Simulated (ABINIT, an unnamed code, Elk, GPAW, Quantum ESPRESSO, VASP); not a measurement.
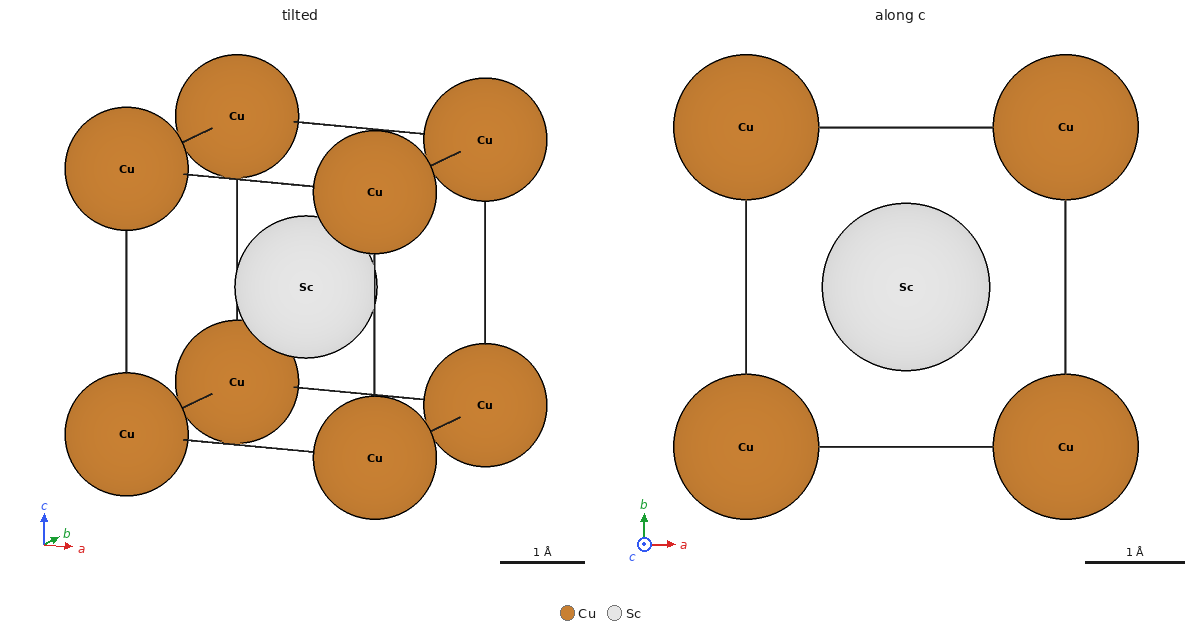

ScCu, caesium chloride (CsCl, B2) type, space group Pm-3m (No. 221), a = 3.256 Å, b = 3.256 Å, c = 3.256 Å, α = 90.00°, β = 90.00°, γ = 90.00° (17.26 Å³/atom). The image is a spheres-only drawing of a crystal, viewed slightly off an axis and along the c axis. The frame is the conventional unit cell; atoms at its boundary are shown with their periodic copies. The cell is a structure as deposited in the Crystallography Open Database.

The cell was scaled uniformly, at fixed shape and fractional positions, in six programs or potential sets. Alike in all runs: functional PBE; k mesh 8 × 8 × 8 on the run's cell of 2 atoms; occupations fermi-dirac, width 0.05 eV; no spin polarisation; no spin-orbit coupling.

Energies from Elk (all-electron):

| volume (Å³/atom) | E − E(lowest point) (meV/atom) |
| --- | --- |
| 16.224 | 20.35 |
| 16.569 | 8.97 |
| 16.914 | 2.33 |
| 17.259 | 0.00 |
| 17.604 | 1.51 |
| 17.950 | 6.52 |
| 18.295 | 14.65 |

> Fit a third-order Birch-Murnaghan equation of state to these points.

V0 = 17.29 Å³/atom (a0 = 3.258 Å), B0 = 88.8 GPa and B0′ = 4.2. V0 lies 0.2 % above the volume of the cell as given.

The same fit in all programs:

| program | V0 (Å³/atom) | a0 (Å) | B0 (GPa) | B0′ |
| --- | --- | --- | --- | --- |
| Elk (all-electron) | 17.29 | 3.258 | 88.8 | 4.2 |
| GPAW (PAW data 1.2.1) | 17.32 | 3.260 | 88.3 | 4.2 |
| Quantum ESPRESSO (SSSP 1.3 efficiency) | 17.32 | 3.260 | 88.7 | 4.2 |
| unnamed-code LAPW (all-electron) | 17.29 | 3.258 | 88.8 | 4.2 |
| VASP (PBE potentials, release 64 Cu, Sc_sv) | 17.38 | 3.263 | 87.5 | 4.2 |
| ABINIT (JTH PAW PBE v2.0) | ? | ? | ? | ? |

> Estimate the row of ABINIT (JTH PAW PBE v2.0).

V0 = 17.28 Å³/atom, a0 = 3.258 Å, B0 = 89.2 GPa and B0′ = 4.1. The other rows span 17.29 to 17.38 Å³/atom and 87.5 to 88.8 GPa.

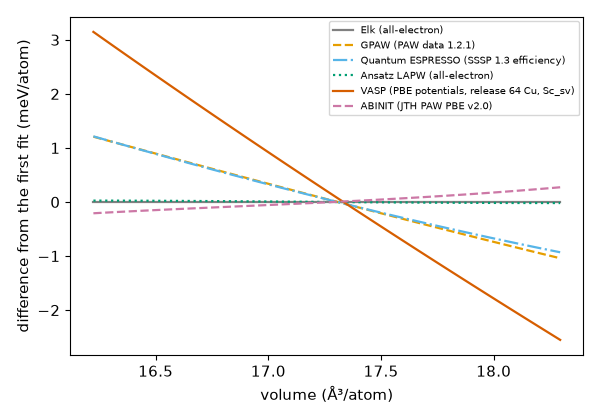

Each fitted curve, counted from its own minimum, less that of Elk (all-electron). With one functional throughout, the spread comes from potentials, basis sets and numerical settings; B0′ is uncertain by a few tenths over so narrow a range.

Run times:

- Elk: started by `OMP_NUM_THREADS=4 elk`.
- GPAW: started by `OMP_NUM_THREADS=1 python run.py`.
- Quantum ESPRESSO: started by `OMP_NUM_THREADS=1 pw.x -in pw.in > pw.out`.
- unnamed code: 77 s of wall time on 1 thread of an Intel Xeon Platinum 8259CL (Skylake/Cascade Lake).
- VASP: started by `mpirun -np 1 vasp_std > vasp.out`.
- ABINIT: started by `abinit run.abi > log 2>&1`.

Each time is that of a single run on a host shared with other jobs, which can slow it. The unnamed code's time covers its whole scan over volumes. A time includes anything else that the run computed. The unnamed code was a development build. Quantum ESPRESSO was version 7.5.
